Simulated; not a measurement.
# Two runs on TiO$_{2}$

System: TiO$_{2}$ (9 atoms in the cell).
Method of run A: Kohn-Sham DFT of a periodic cell, BLYP, built-in PAW, no spin polarisation.

The structure derives from a Materials Project entry. Text and figures count atoms from 1; the logs count them from 0 in places.

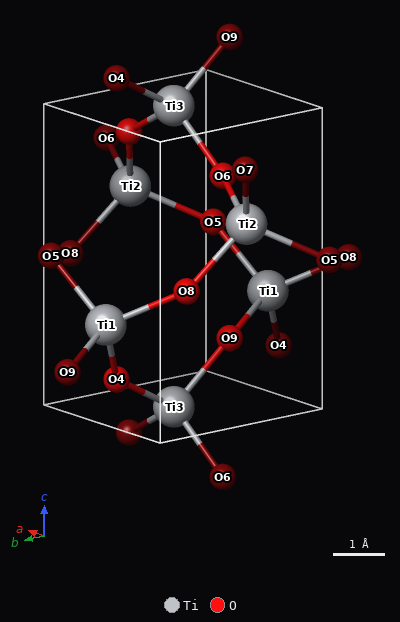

Fig. 1: The structure as given in the input (ball-and-stick view of the cell of the calculation, seen at an oblique angle; neighbours outside the cell are drawn fainter; atoms are numbered from 1 in the order of the input). An atom can appear more than once, as a periodic image.

## Input file, run A
```yaml
crystal:
  lattice:
    - [5.5822227355, 0.0, 0.0]
    - [-2.7911113678, 4.8343466985, 0.0]
    - [0.0, 0.0, 6.08246788]
  atoms:
    - { symbol: Ti, position: [0.46693675, 0.0, 0.3333333333] }
    - { symbol: Ti, position: [0.0, 0.46693675, 0.6666666667] }
    - { symbol: Ti, position: [0.53306325, 0.53306325, 0.0] }
    - { symbol: O, position: [0.58106572, 0.85143318, 0.1206639333] }
    - { symbol: O, position: [0.72963254, 0.14856682, 0.5460027333] }
    - { symbol: O, position: [0.27036746, 0.41893428, 0.7873306] }
    - { symbol: O, position: [0.85143318, 0.58106572, 0.8793360667] }
    - { symbol: O, position: [0.14856682, 0.72963254, 0.4539972667] }
    - { symbol: O, position: [0.41893428, 0.27036746, 0.2126694] }
hamiltonian:
  xc: blyp
  pseudopotentials: { kind: paw }
kpoints:
  mp_grid: { grid: [6, 6, 5] }
scf:
  occupations: { method: fermi_dirac, width: 0.05 }
output:
  forces: true
  stress: true
  eigenvalues: true
relax:
  f_tol: 0.01
  max_steps: 40
  cell: { stress_tol: 0.05 }
```

Command:
```bash
dft run input.yaml --threads 4 --pin off --max-ram 11264MiB --backend cpu --events-out ev --progress --plain --runs-dir out
```

Hardware: 4 threads of Arm Neoverse V2, 24 GiB of memory available, shared host.

## Output, shortened to warnings, some set-up lines, iterations and results (run A)
```
Basis set: ecut = 420 eV, 3201 PW (Γ), exchange–correlation on 80×80×90 points (8 copies of the dense FFT grid, shifted against one another)
Symmetry: 6 space group operations
k-points: 27 of 180 (time reversal used)
Initial density: superposition of atomic densities (neutral atoms: chi_scale 0, normalization atom), corrected by the library's trained network
[...]
SCF iter   1: F=—  HF=-10947.889742 eV  |F-HF|=—  |Δ(HF+E_count)|=         —  Δρ=1.39e-2  dr2=2.05e-1  ethr=1.77e-3  ⟨swp⟩=5.1  Hψ=4771  notcnv=0
SCF iter   2: F=—  HF=-10947.857552 eV  |F-HF|=—  |Δ(HF+E_count)|=   3.22e-2  Δρ=7.22e-3  dr2=8.83e-2  ethr=2.85e-4  ⟨swp⟩=2.1  Hψ=2239  notcnv=0  defer=87
SCF iter   3: F=—  HF=-10947.842357 eV  |F-HF|=—  |Δ(HF+E_count)|=   1.52e-2  Δρ=2.00e-3  dr2=2.63e-3  ethr=1.23e-4  ⟨swp⟩=2.0  Hψ=1770  notcnv=0  defer=87
SCF iter   4: F=—  HF=-10947.842280 eV  |F-HF|=—  |Δ(HF+E_count)|=   7.76e-5  Δρ=5.29e-4  dr2=2.60e-4  ethr=3.65e-6  ⟨swp⟩=3.2  Hψ=2081  notcnv=0  defer=87
SCF iter   5: F=—  HF=-10947.842379 eV  |F-HF|=—  |Δ(HF+E_count)|=   9.97e-5  Δρ=9.44e-5  dr2=2.11e-5  ethr=3.61e-7  ⟨swp⟩=2.5  Hψ=1749  notcnv=0  defer=87
[... 157 lines ...]
SCF iter   5: F=—  HF=-10948.002983 eV  |F-HF|=—  |Δ(HF+E_count)|=   4.30e-5  Δρ=3.05e-6  dr2=4.04e-9  ethr=1.02e-10  ⟨swp⟩=2.0  Hψ=1863  notcnv=0
SCF iter   6: F=—  HF=-10948.002983 eV  |F-HF|=—  |Δ(HF+E_count)|=   8.66e-7  Δρ=3.28e-7  dr2=2.78e-10  ethr=5.61e-12  ⟨swp⟩=2.0  Hψ=1863  notcnv=0
SCF iter   7: F=-10948.002983 eV  HF=-10948.002983 eV  |F-HF|=4.37e-11  |Δ(HF+E_count)|=   7.55e-9  Δρ=6.57e-8  dr2=1.53e-11  ethr=1.00e-12  ⟨swp⟩=4.8  Hψ=3947  notcnv=0
SCF 17 converged in 7 iterations: F = -10948.002983 eV  dr2 = 1.53e-11
relax step  17: F+E_penalty+E_count = -10948.00298343 eV  Δ(F+E_penalty+E_count) = -8.833e-3 eV  max|allowed force component| = 1.566e-3 eV/Å  Δτ_max = 0.0000 Å  P = +0.019 …
basis re-selected at this cell: Δ(F+E_penalty+E_count) = -8.833e-3 eV, ΔP = +0.025 GPa vs the last step (what re-selecting the basis moved, of the pressure what is left beyond the Pulay correction that the steps carried, after the strain that the cell walked since its last selection, with what the …
SCF converged after 7 iterations
Free energy (F): -10948.002983 eV
Harris-Foulkes:  -10948.002983 eV  (|F-HF|=4.37e-11)
Internal energy: -10948.002983 eV  (E = F + TS)
E sigma→0 (E₀):  -10948.002983 eV
Fermi energy:    2.477790 eV
--- Per-component energies (eV) ---
  E_band       = -1096.609182
  E_kinetic    = 1861.182141
  E_local      = -8288.359779  (includes V_loc(G=0)·N_el)
  E_nonlocal   = 302.352519
  E_hartree    = 3331.013469
  E_xc         = -724.996269
  E_vxc        = -915.185947  (∫ρ·V_xc dr)
  E_paw        = -4126.846796  (= ΣΔE_a)
  E_vpaw       = -718.640343  (= ΣTr[D̂ρ^β])
  E_aug_tail   = 0.015048  (compensation charges beyond the density's cutoff)
  E_ewald      = -3302.430647
  E_core_change = 0.067329  (= ΣΔE_core)
  E_smearing   = -0.000000  (= −TS)
  E_closure    = 0.000000  (closes the sum)
  Σ components = -10948.002983   (vs F -10948.002983, Δ=0.00e0)
--- Forces (eV/Å), atoms counted from 1 ---
  atom   1  Ti     0.00156616     0.00000000     0.00000000
  atom   2  Ti    -0.00078308     0.00135634    -0.00000000
  atom   3  Ti    -0.00078308    -0.00135634     0.00000000
  atom   4  O      0.00007175     0.00031592    -0.00010397
  atom   5  O      0.00007175    -0.00031592     0.00010397
  atom   6  O      0.00023772    -0.00022009    -0.00010397
  atom   7  O      0.00023772     0.00022009     0.00010397
  atom   8  O     -0.00030947    -0.00009583    -0.00010397
  atom   9  O     -0.00030947     0.00009583     0.00010397
  max |Σ_I F_I| component: 1.18e-17 eV/Å
--- Stress (GPa, compression-positive) ---
        0.014937      -0.000000      -0.000000
       -0.000000       0.014937      -0.000000
       -0.000000      -0.000000       0.026154
  P = ⅓ Tr σ = 0.0187 GPa (0.187 kbar)
--- Relaxed structure (15 steps of the walk, 13 accepted, 2 SCFs on fresh bases) ---
  F+E_penalty+E_count = -10948.00298343 eV   max|allowed force component| = 1.566e-3 eV/Å   (the final SCF, on the basis selected at the relaxed cell)
  cell:  # Å, volume = 184.4474 Å³
[...]
```

The input of run B differs as follows (lines with − go, lines with + come):
```diff
-  xc: blyp
+  xc: pbesol
```

What does this change do to the results?

The total energies belong to different methods, so their difference says nothing on which is more stable or more accurate. The gap on the mesh goes from 3.30 to 3.47 eV. The volume per atom goes from 20.49 to 19.53 Å³. The functional changes from BLYP to PBEsol. The SCF takes 124 iterations over all geometry steps against 133.

## Output, shortened to warnings, some set-up lines, iterations and results (run B)
```
Basis set: ecut = 420 eV, 3201 PW (Γ), exchange–correlation on 80×80×90 points (8 copies of the dense FFT grid, shifted against one another)
Symmetry: 6 space group operations
k-points: 27 of 180 (time reversal used)
Initial density: superposition of atomic densities (neutral atoms: chi_scale 0, normalization atom), corrected by the library's trained network
[...]
SCF iter   1: F=—  HF=-10798.494128 eV  |F-HF|=—  |Δ(HF+E_count)|=         —  Δρ=1.13e-2  dr2=1.80e-1  ethr=1.77e-3  ⟨swp⟩=5.1  Hψ=4785  notcnv=0
SCF iter   2: F=—  HF=-10798.472211 eV  |F-HF|=—  |Δ(HF+E_count)|=   2.19e-2  Δρ=6.75e-3  dr2=6.58e-2  ethr=2.50e-4  ⟨swp⟩=2.1  Hψ=2197  notcnv=0  defer=89
SCF iter   3: F=—  HF=-10798.460216 eV  |F-HF|=—  |Δ(HF+E_count)|=   1.20e-2  Δρ=1.51e-3  dr2=2.21e-3  ethr=9.14e-5  ⟨swp⟩=2.0  Hψ=1766  notcnv=0  defer=89
SCF iter   4: F=—  HF=-10798.460539 eV  |F-HF|=—  |Δ(HF+E_count)|=   3.24e-4  Δρ=3.40e-4  dr2=1.79e-4  ethr=3.07e-6  ⟨swp⟩=2.9  Hψ=2058  notcnv=0  defer=89
SCF iter   5: F=—  HF=-10798.460652 eV  |F-HF|=—  |Δ(HF+E_count)|=   1.13e-4  Δρ=1.22e-4  dr2=2.46e-5  ethr=2.48e-7  ⟨swp⟩=2.0  Hψ=1577  notcnv=0  defer=89
[... 148 lines ...]
SCF iter   4: F=—  HF=-10798.489403 eV  |F-HF|=—  |Δ(HF+E_count)|=   6.01e-5  Δρ=3.07e-6  dr2=2.92e-9  ethr=1.69e-10  ⟨swp⟩=2.0  Hψ=1862  notcnv=0
SCF iter   5: F=—  HF=-10798.489404 eV  |F-HF|=—  |Δ(HF+E_count)|=   6.66e-7  Δρ=4.90e-7  dr2=3.71e-10  ethr=4.06e-12  ⟨swp⟩=2.0  Hψ=1859  notcnv=0
SCF iter   6: F=-10798.489404 eV  HF=-10798.489404 eV  |F-HF|=6.37e-11  |Δ(HF+E_count)|=   1.15e-8  Δρ=1.98e-7  dr2=6.56e-11  ethr=1.00e-12  ⟨swp⟩=5.3  Hψ=4258  notcnv=0
SCF 17 converged in 6 iterations: F = -10798.489404 eV  dr2 = 6.56e-11
relax step  17: F+E_penalty+E_count = -10798.48940395 eV  Δ(F+E_penalty+E_count) = -2.897e-3 eV  max|allowed force component| = 8.372e-4 eV/Å  Δτ_max = 0.0000 Å  P = +0.017 …
basis re-selected at this cell: Δ(F+E_penalty+E_count) = -2.897e-3 eV, ΔP = +0.005 GPa vs the last step (what re-selecting the basis moved, of the pressure what is left beyond the Pulay correction that the steps carried, after the strain that the cell walked since its last selection, with what the …
SCF converged after 6 iterations
Free energy (F): -10798.489404 eV
Harris-Foulkes:  -10798.489404 eV  (|F-HF|=6.37e-11)
Internal energy: -10798.489404 eV  (E = F + TS)
E sigma→0 (E₀):  -10798.489404 eV
Fermi energy:    2.610047 eV
--- Per-component energies (eV) ---
  E_band       = -1086.840543
  E_kinetic    = 1864.744961
  E_local      = -8169.268522  (includes V_loc(G=0)·N_el)
  E_nonlocal   = 304.687574
  E_hartree    = 3276.942900
  E_xc         = -725.518985
  E_vxc        = -922.670644  (∫ρ·V_xc dr)
  E_paw        = -3976.815038  (= ΣΔE_a)
  E_vpaw       = -718.234362  (= ΣTr[D̂ρ^β])
  E_aug_tail   = 0.014920  (compensation charges beyond the density's cutoff)
  E_ewald      = -3373.907094
  E_core_change = 0.629880  (= ΣΔE_core)
  E_smearing   = -0.000000  (= −TS)
  E_closure    = -0.000000  (closes the sum)
  Σ components = -10798.489404   (vs F -10798.489404, Δ=0.00e0)
--- Forces (eV/Å), atoms counted from 1 ---
  atom   1  Ti    -0.00031618    -0.00000000    -0.00000000
  atom   2  Ti     0.00015809    -0.00027382     0.00000000
  atom   3  Ti     0.00015809     0.00027382    -0.00000000
  atom   4  O      0.00045025    -0.00070680     0.00081154
  atom   5  O      0.00045025     0.00070680    -0.00081154
  atom   6  O     -0.00083723    -0.00003653     0.00081154
  atom   7  O     -0.00083723     0.00003653    -0.00081154
  atom   8  O      0.00038698     0.00074332     0.00081154
  atom   9  O      0.00038698    -0.00074332    -0.00081154
  max |Σ_I F_I| component: 1.34e-17 eV/Å
--- Stress (GPa, compression-positive) ---
        0.013886       0.000000      -0.000000
        0.000000       0.013886       0.000000
       -0.000000       0.000000       0.022680
  P = ⅓ Tr σ = 0.0168 GPa (0.168 kbar)
--- Relaxed structure (14 steps of the walk, 14 accepted, 3 SCFs on fresh bases) ---
  F+E_penalty+E_count = -10798.48940395 eV   max|allowed force component| = 8.372e-4 eV/Å   (the final SCF, on the basis selected at the relaxed cell)
  cell:  # Å, volume = 175.7682 Å³
[...]
```

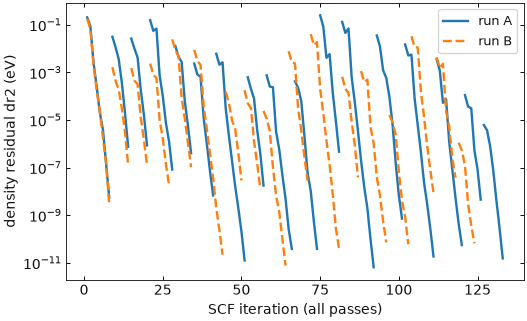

Fig. 2: Convergence of the two runs: density residual dr2 against the SCF iteration. A break in a curve parts two SCF passes. Run A takes 133 iterations in all, and run B takes 124.

## The two runs side by side

| quantity | run A | run B |
| --- | --- | --- |
| outcome | converged | converged |
| free energy per atom (eV) | −1216.4448 | −1199.8322 |
| gap on the mesh (eV) | 3.30 | 3.47 |
| pressure (GPa) | 0.02 | 0.02 |
| volume per atom (Å³) | 20.49 | 19.53 |
| largest force (eV/Å) | 0.002 | 0.001 |
| SCF iterations | 133 | 124 |
| irreducible k-points | 27 | 27 |
| wall time (shared host) | 86 s | 81 s |

For run A: Points of doubt noted for this run: forces on files of another functional.
